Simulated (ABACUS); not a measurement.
Run report: Cu, converge calculation (part 2 of 2)

The same run, continued: Cu (P-1, 1 atom in the cell); Kohn-Sham DFT of a periodic cell, PBE, unnamed-code NC PBE, no spin polarisation (ABACUS 3.10.1); cutoff 1251.72 eV, 8×8×8 k-mesh, marzari-vanderbilt of 0.1 eV. The structure derives from a Materials Project entry. It belongs to a series of runs on one base structure; here: pseudo_rcut = 8.

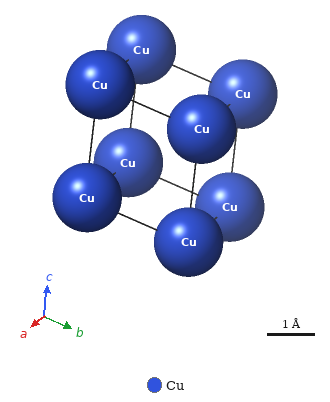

The structure (spheres-only view of the cell of the calculation, seen slightly off an axis).

**What the program printed, continued**
```
----------------------------------------------------------
     Energy           Rydberg                 eV
----------------------------------------------------------
 E_KohnSham     -379.5139025533      -5163.5515449420
 E_Harris       -379.3743937434      -5161.6534302053
 E_Fermi        1.3320182744         18.1230383720
----------------------------------------------------------

 PW ALGORITHM --------------- ION=   1  ELEC=   4--------------------------------

 Density error is 0.000113069193843
                          Error Threshold = 1.46961638022e-06
----------------------------------------------------------
     Energy           Rydberg                 eV
----------------------------------------------------------
 E_KohnSham     -379.5145308883      -5163.5600938780
 E_Harris       -379.6651938092      -5165.6099680789
 E_Fermi        1.3329445616         18.1356411553
----------------------------------------------------------

 PW ALGORITHM --------------- ION=   1  ELEC=   5--------------------------------

 Density error is 6.59729298916e-06
                          Error Threshold = 5.95101020229e-07
----------------------------------------------------------
     Energy           Rydberg                 eV
----------------------------------------------------------
 E_KohnSham     -379.5145435017      -5163.5602654916
 E_Harris       -379.5215964864      -5163.6562262712
 E_Fermi        1.3318378563         18.1205836580
----------------------------------------------------------

 PW ALGORITHM --------------- ION=   1  ELEC=   6--------------------------------

 Density error is 1.18640514458e-06
                          Error Threshold = 3.47225946798e-08
----------------------------------------------------------
     Energy           Rydberg                 eV
----------------------------------------------------------
 E_KohnSham     -379.5145450414      -5163.5602864411
 E_Harris       -379.5146809746      -5163.5621359067
 E_Fermi        1.3318713037         18.1210387326
----------------------------------------------------------

 PW ALGORITHM --------------- ION=   1  ELEC=   7--------------------------------

 Density error is 3.43045310963e-08
                          Error Threshold = 6.24423760307e-09
----------------------------------------------------------
     Energy           Rydberg                 eV
----------------------------------------------------------
 E_KohnSham     -379.5145451174      -5163.5602874745
 E_Harris       -379.5149863693      -5163.5662910144
 E_Fermi        1.3318166531         18.1202951737
----------------------------------------------------------

 PW ALGORITHM --------------- ION=   1  ELEC=   8--------------------------------

 Density error is 8.99410697585e-09
                          Error Threshold = 1.80550163665e-10
----------------------------------------------------------
     Energy           Rydberg                 eV
----------------------------------------------------------
 E_KohnSham     -379.5145451213      -5163.5602875281
 E_KS(sigma->0) -379.5145547047      -5163.5604179163
 E_Harris       -379.5157228439      -5163.5763112662
 E_band         -24.7852566926       -337.2207174119
 E_one_elec     -199.6961245126      -2717.0051618890
 E_Hartree      111.6050569484       1518.4647001131
 E_xc           -46.7016912425       -635.4091071344
 E_Ewald        -244.7218054814      -3329.6109793943
 E_entropy(-TS) 0.0000191667         0.0002607765
 E_descf        0.0000000000         0.0000000000
 E_exx          0.0000000000         0.0000000000
 E_Fermi        1.3318032295         18.1201125354
----------------------------------------------------------

 charge density convergence is achieved
 final etot is -5163.5602875 eV
 EFERMI = 18.120112535 eV

 STATE ENERGY(eV) AND OCCUPATIONS    NSPIN == 1
 1/65 kpoint (Cartesian) = 0.0000 0.0000 0.0000 (1145 pws)
       1       -94.6424     0.00390625
       2       -51.9717     0.00390625
       3       -51.9498     0.00390625
       4       -51.9273     0.00390625
       5        8.38211     0.00390625
       6        14.6462     0.00390625
       7        14.9298     0.00390625
       8        14.9653     0.00390625
       9        15.8132     0.00390625
      10        16.0166     0.00390625
      11        42.7886        0.00000
      12        42.9113        0.00000
      13        44.0732        0.00000
      14        46.6757        0.00000

 2/65 kpoint (Cartesian) = 0.00012949 0.042786 0.044742 (1149 pws)
       1       -94.6400     0.00781250
       2       -51.9727     0.00781250
       3       -51.9555     0.00781250
       4       -51.9437     0.00781250
       5        8.98340     0.00781250
       6        14.5540     0.00781250
       7        14.8806     0.00781250
       8        15.1682     0.00781250
       9        15.8367     0.00781250
      10        15.9595     0.00781250
      11        38.2595        0.00000
      12        41.3146        0.00000
      13        41.6637        0.00000
      14        43.0819        0.00000

 3/65 kpoint (Cartesian) = 0.00025898 0.085571 0.089485 (1143 pws)
       1       -94.6344     0.00781250
       2       -51.9856     0.00781250
       3       -51.9777     0.00781250
       4       -51.9643     0.00781250
       5        10.6392     0.00781250
       6        14.2936     0.00781250
       7        14.7703     0.00781250
       8        15.7377     0.00781250
       9        15.8774     0.00781250
      10        15.9784     0.00781250
      11        31.6005        0.00000
      12        38.2579        0.00000
      13        39.1105        0.00000
      14        40.6750        0.00000

 4/65 kpoint (Cartesian) = 0.00038847 0.12836 0.13423 (1143 pws)
       1       -94.6287     0.00781250
       2       -52.0256     0.00781250
       3       -51.9883     0.00781250
       4       -51.9690     0.00781250
       5        12.3860     0.00781250
       6        14.0323     0.00781250
       7        15.4735     0.00781250
       8        15.9449     0.00781250
       9        16.1056     0.00781250
      10        16.3810     0.00781250
      11        25.7244        0.00000
      12        36.1507        0.00000
      13        36.7134        0.00000
      14        39.7871        0.00000

 5/65 kpoint (Cartesian) = 0.00051796 0.17114 0.17897 (1154 pws)
       1       -94.6264     0.00390625
       2       -52.0423     0.00390625
       3       -51.9936     0.00390625
       4       -51.9700     0.00390625
       5        12.7837     0.00390625
       6        13.9256     0.00390625
       7        15.9500     0.00390625
       8        16.1677     0.00390625
       9        16.6719     0.00390625
      10        17.2273     0.00390625
      11        22.4096        0.00000
      12        35.3824        0.00000
      13        35.8431        0.00000
      14        39.5170        0.00000

 6/65 kpoint (Cartesian) = 0.043339 -0.00076575 0.045596 (1146 pws)
       1       -94.6396     0.00781250
       2       -51.9867     0.00781250
       3       -51.9557     0.00781250
       4       -51.9325     0.00781250
       5        9.00530     0.00781250
       6        14.6656     0.00781250
       7        14.9014     0.00781250
       8        15.0785     0.00781250
       9        15.7958     0.00781250
      10        15.9484     0.00781250
      11        39.0445        0.00000
      12        41.1732        0.00000
      13        41.6345        0.00000
      14        43.0425        0.00000

[... levels at 59 further k points ...]

------------------------------------------------------------------------------------------
 TOTAL-FORCE (eV/Angstrom)
------------------------------------------------------------------------------------------
                       Cu1         0.0000000000         0.0000000000         0.0000000000
------------------------------------------------------------------------------------------

----------------------------------------------------------------
 TOTAL-STRESS (KBAR)
----------------------------------------------------------------
        72.7841013997        -0.9619474870         0.8619402394
        -0.9619474869        69.6753931306        -5.5533041047
         0.8619402394        -5.5533041047        77.3210884170
----------------------------------------------------------------
 TOTAL-PRESSURE: 73.260194 KBAR

 --------------------------------------------
 !FINAL_ETOT_IS -5163.5602875280792432 eV
 --------------------------------------------
```

**Standard output**
```
ABACUS v3.10.1

               Atomic-orbital Based Ab-initio Computation at UStc

%%%%%%%%%%%%%%%%%%%%%%%%%%%%%%%%%%%%%%%%%%%%%%%%%%%%%%%%%%%%%%%%%%%%%%%%%%%%%%%%%%%%%%%%%%%%%%%%%%%%%%%%%
 Warning: the number of valence electrons in pseudopotential > 11 for Cu: [Ar] 3d10 4s1
 Pseudopotentials with additional electrons can yield (more) accurate outcomes, but may be less efficient.
 If you're confident that your chosen pseudopotential is appropriate, you can safely ignore this warning.
%%%%%%%%%%%%%%%%%%%%%%%%%%%%%%%%%%%%%%%%%%%%%%%%%%%%%%%%%%%%%%%%%%%%%%%%%%%%%%%%%%%%%%%%%%%%%%%%%%%%%%%%%

 UNIFORM GRID DIM        : 30 * 27 * 30
 UNIFORM GRID DIM(BIG)   : 30 * 27 * 30
 ---------------------------------------------------------
 Self-consistent calculations for electrons
 ---------------------------------------------------------
 SPIN    KPOINTS         PROCESSORS  THREADS
 1       260             4           4
 ---------------------------------------------------------
 Use plane wave basis
 ---------------------------------------------------------
 ELEMENT NATOM       XC
 Cu      1
 ---------------------------------------------------------
 Initial plane wave basis and FFT box
 ---------------------------------------------------------
 -------------------------------------------
 SELF-CONSISTENT :
 -------------------------------------------
 START CHARGE      : atomic
 ITER       ETOT/eV          EDIFF/eV         DRHO
 DA1     -5.16187803e+03   0.00000000e+00   2.5694e-01
 DA2     -5.16275696e+03  -8.78923413e-01   3.3301e-01
 DA3     -5.16355154e+03  -7.94588099e-01   2.7923e-04
 DA4     -5.16356009e+03  -8.54893595e-03   1.1307e-04
 DA5     -5.16356027e+03  -1.71613595e-04   6.5973e-06
 DA6     -5.16356029e+03  -2.09495193e-05   1.1864e-06
 DA7     -5.16356029e+03  -1.03345444e-06   3.4305e-08
 DA8     -5.16356029e+03  -5.35444138e-08   8.9941e-09
----------------------------------------------------------------
 TOTAL-STRESS (KBAR)
----------------------------------------------------------------
        72.7841013997        -0.9619474870         0.8619402394
        -0.9619474869        69.6753931306        -5.5533041047
         0.8619402394        -5.5533041047        77.3210884170
----------------------------------------------------------------
 TOTAL-PRESSURE: 73.260194 KBAR
```

The run was set up as follows.

**Input file**
```
INPUT_PARAMETERS
suffix              Cu
calculation         scf
basis_type          pw
pseudo_dir          ./
symmetry            1
dft_functional      pbe
ecutwfc             92
pseudo_rcut         8
nspin               1
nbands              14
ks_solver           dav
smearing_method     mv
smearing_sigma      0.00734986
scf_thr             1e-08
scf_nmax            100
mixing_type         broyden
mixing_beta         0.7
cal_force           1
cal_stress          1
kpar                4
```

**File STRU**
```
ATOMIC_SPECIES
Cu 63.5460 Cu.upf

LATTICE_CONSTANT
1.8897261246

LATTICE_VECTORS
-1.4521750000 1.4569240000 1.4047680000
1.4409400000 -1.4141000000 1.3480880000
1.4557270000 1.4176520000 -1.3598680000

ATOMIC_POSITIONS
Direct

Cu
0.0
1
-0.0258370000 0.0091860000 0.0042400000 1 1 1
```

**File KPT**
```
K_POINTS
0
Gamma
8 8 8 0 0 0
```

Run as:
```bash
OMP_NUM_THREADS=1 mpirun -np 4 abacus > log
```

**Key numbers**

| quantity | value |
| --- | --- |
| outcome | converged |
| space group (tolerance 0.01 Å) | P-1 (2) |
| electrons treated | 19 |
| free energy | −5163.5603 eV |
| Fermi energy of the self-consistent step | 18.120 eV |
| gap on the k-point mesh | none (metallic) |
| pressure | 7.33 GPa |
| largest force (length of the vector) | under 0.001 eV/Å |
| hardware | 4 threads of Intel Xeon @ 2.90GHz (Ice Lake), 16 GiB of memory available, shared host |

**Remarks**

The cell is under a pressure of 7.3 GPa at this level, so it is not at its volume of zero pressure.
